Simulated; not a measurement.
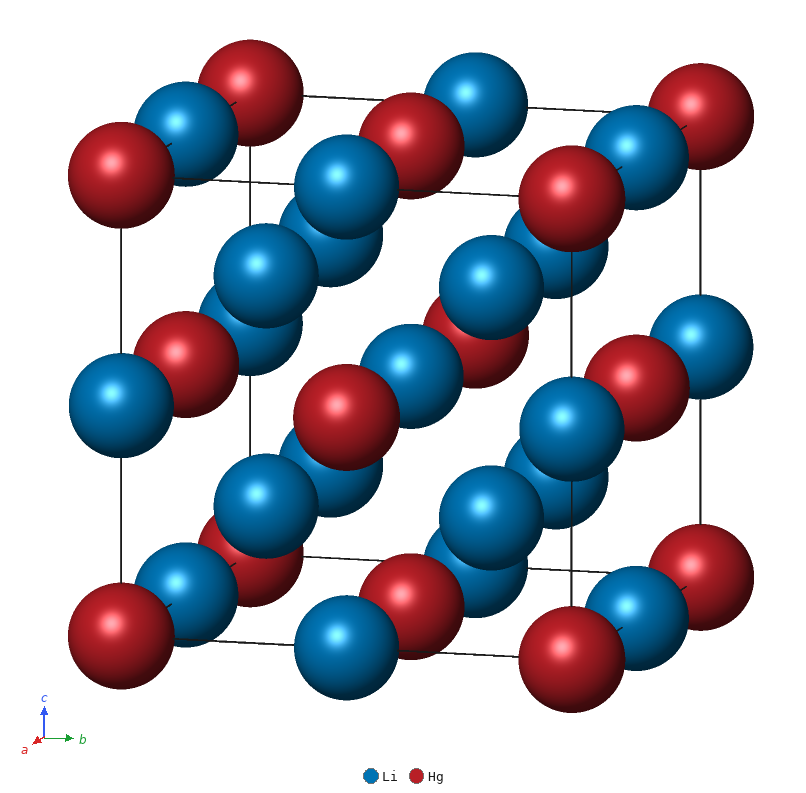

Spheres-only drawing of the structure, looking slightly off an axis. Thin lines show the conventional unit cell, with boundary atoms drawn in all their periodic places.

The stoichiometry is Li₃Hg. It is face-centred cubic, space group Fm-3m (No. 225). This arrangement goes by the name D0₃ (BiF₃ or Fe₃Al type). One cell contains 12 Li, 4 Hg, 16 atoms in all. Hg is coordinated by eight Li in a cubic arrangement. Li takes two kinds of site: 8c with four Li and four Hg in a cubic arrangement; 4b with eight Li in a cubic arrangement.

Provenance: a structure as deposited in the Crystallography Open Database. Earlier steps of the study may have refined or changed the cell and positions. It went into a calculation with the program.

The LDA single point behind this (4 atoms in its input) took 43 s of wall time on one thread of Arm Neoverse V1. The host was shared, so the time is rough. The program was a development build.
